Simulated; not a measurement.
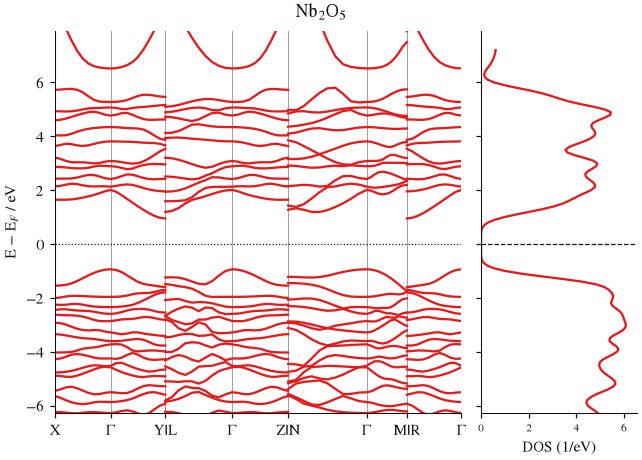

Band structure and density of states. Energies are counted from the Fermi level. The DOS curve is built from the levels of the k mesh with Gaussians 0.55 eV wide, which also blur the band edges; ripples of that width can come from the mesh.

System: Nb₂O₅, space group C2 (No. 5), 7 atoms in the primitive cell.

```
Nb O
1.0
     3.09110   -2.62631    0.00000
     3.09110    2.62631    0.00000
    -2.80016    0.00000    5.13074
Nb O
2 5
Direct
  0.15030 0.22909 0.29506
  0.77091 0.84970 0.70494
  0.36268 0.79107 0.35373
  0.76211 0.88408 0.03605
  0.11592 0.23789 0.96395
  0.20893 0.63732 0.64627
  0.71714 0.28286 0.50000
```

Method: PBE, built-in PAW, no spin polarisation, no spin-orbit coupling, 7×7×5 k mesh, 420 eV cutoff, Fermi-Dirac smearing of 0.05 eV.

Q: Read off the fundamental gap and say whether it is direct.

A: The bands leave a gap. The gap along this path is 1.89 eV and indirect, from the valence-band top at Γ to the conduction-band bottom at Y; the smallest direct gap is 2.42 eV, between N and Γ.

Q: How many bands meet at the valence-band top?

A: The top valence level at Γ is a single band, not degenerate (spin aside).

LDA, GGA and most meta-GGA functionals understate gaps. The cell is at −5 GPa in this functional. The cell comes from a database of computed structures, and whether it is the stable form of this composition wasn't checked. In reduced coordinates of the cell that was run, X is (0, −0.5, 0.5), Y is (−0.5, 0, 0), L is (−0.5, −0.5, 0.5), Z is (0.5, 0, −0.5), N is (0.5, −0.5, 0), M is (0, 0, −0.5) and R is (0, −0.5, 0).

Timing: the PBE band structure behind this (7 atoms in its input) took 11 s of wall time on 4 threads of Arm Neoverse V2, with a peak memory of 0.5 GiB. Command: `dft run input.yaml --threads 4 --pin off --max-ram 11264MiB --backend cpu --events-out ev --progress --plain --runs-dir out`. The host was shared, so the time is rough. The program was a development build.
